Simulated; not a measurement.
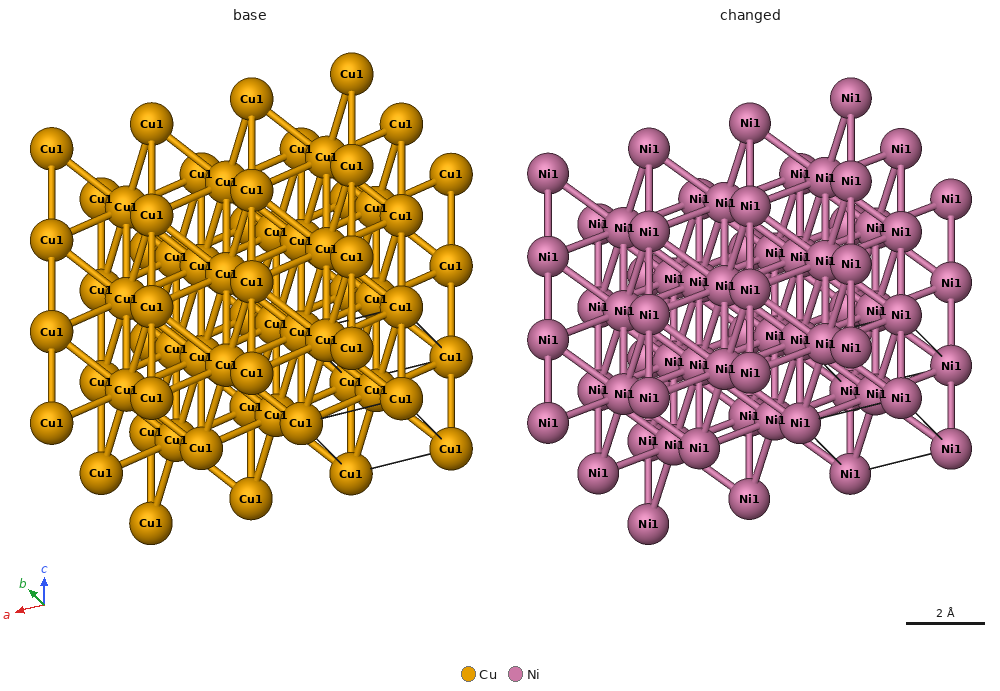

Left: solid Cu (set up in I4/mmm). Right: the same structure after one change, at the same scale. Style: ball-and-stick. Shown: the conventional cell (2 times the calculation's cell), repeated 3 × 2 × 3 with one cell outlined, from a free direction. Lengths and directions refer to the drawn axes.

Level of theory: DFT r2SCAN, scalar-relativistic, plane waves, PAW. Settings: plane-wave cutoff 500 eV; occupations gaussian; smearing width 0.1 eV. The k-mesh is chosen for each cell (20×20×20, 22×22×22). Spin polarisation is switched on in some of the runs only.

Q: What was changed?

A: Every copper atom is replaced by nickel, which gives Ni. Cell and atoms are relaxed again (to zero pressure within 0.1 GPa, forces under 0.01 eV/Å).

Q: How do the computed properties respond?

A: The volume per atom goes from 11.48 to 10.62 Å³. The absolute magnetisation per cell goes from 0.00 to 0.84 μB (net moment 0.00 and 0.68 μB). The volume changes by −7.5 %, with a = b 2.895 → 2.921 Å (+0.9 %), c 2.739 → 2.489 Å (−9.1 %). The space group stays I4/mmm (No. 139).

Run times: of two of the runs behind this (r2SCAN cell relaxation), the shorter took 42 s of wall time and the longer 2.7 min, on one thread of Arm Neoverse V2 or Intel Xeon Platinum 8488C (Sapphire Rapids). The hosts were shared, and the program was a development build.
